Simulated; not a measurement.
A periodic structure is given below.

```yaml
crystal:
  lattice:
    - [4.05327, 0.00000, 0.00000]
    - [-2.02663, 3.51023, 0.00000]
    - [0.00000, 0.00000, 6.55444]
  atoms:
    - { symbol: Ga, position: [0.33333, 0.66667, 0.99882] }
    - { symbol: Ga, position: [0.66667, 0.33333, 0.49882] }
    - { symbol: As, position: [0.33333, 0.66667, 0.37518] }
    - { symbol: As, position: [0.66667, 0.33333, 0.87518] }
```

Q: Summarise the structure in words.

A: The structure is one of GaAs. The lattice is primitive hexagonal and the space group P6_3mc (No. 186). Its structure type: wurtzite. One cell contains 2 Ga, 2 As, 4 atoms in all. Each Ga has four As in a tetrahedral arrangement at 2.47 to 2.48 Å. Each As atom has four Ga in a tetrahedral arrangement at 2.47 to 2.48 Å around it. The bonds build a three-dimensional framework.

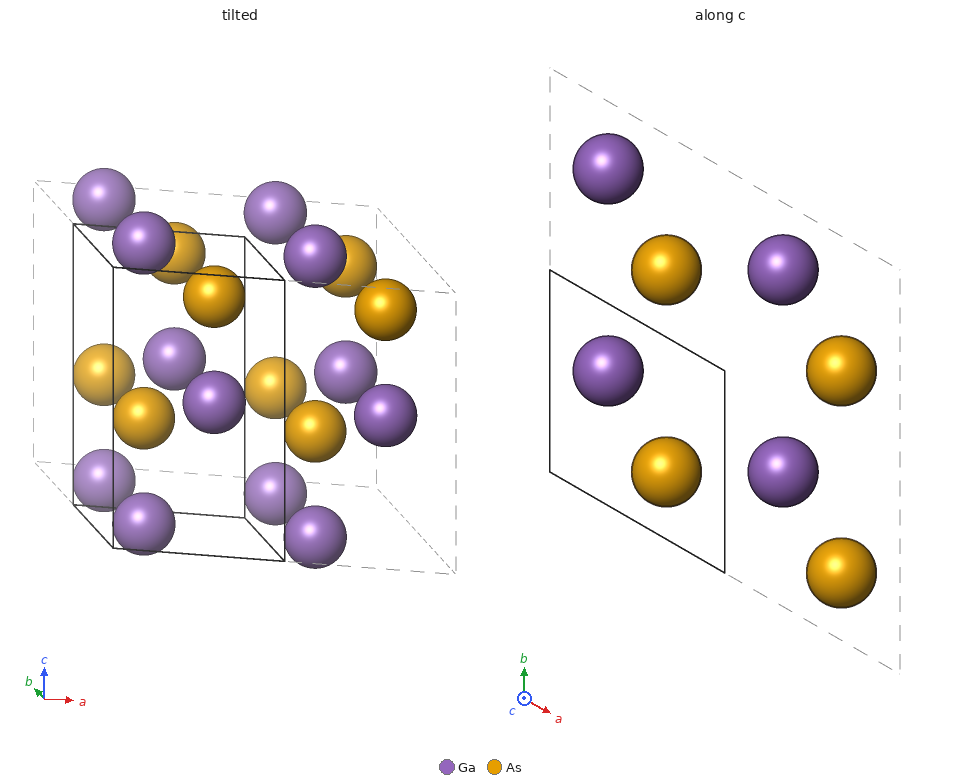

This spheres-only model is shown slightly off an axis and along the c axis. The structure is repeated 2×2×1 times; solid lines mark one conventional unit cell. Colours: gallium purple, arsenic orange.

Source of the structure: a structure listed in the Materials Project. It was relaxed with DFT r2SCAN, scalar-relativistic, plane waves, PAW under a constraint or pressure on the cell, so some stress remains.

Time and hardware: the r2SCAN cell relaxation behind this (4 atoms in its input) needed 4.2 min of wall time on one thread of AMD EPYC 7R43 (Zen 3), with a peak memory of 0.64 GiB. Launch command: `dft run input.yaml --threads 1 --pin off --max-ram 2560MiB --backend cpu --events-out ev --progress --plain --runs-dir out`. The host was shared, so the time is rough. The program was a development build.
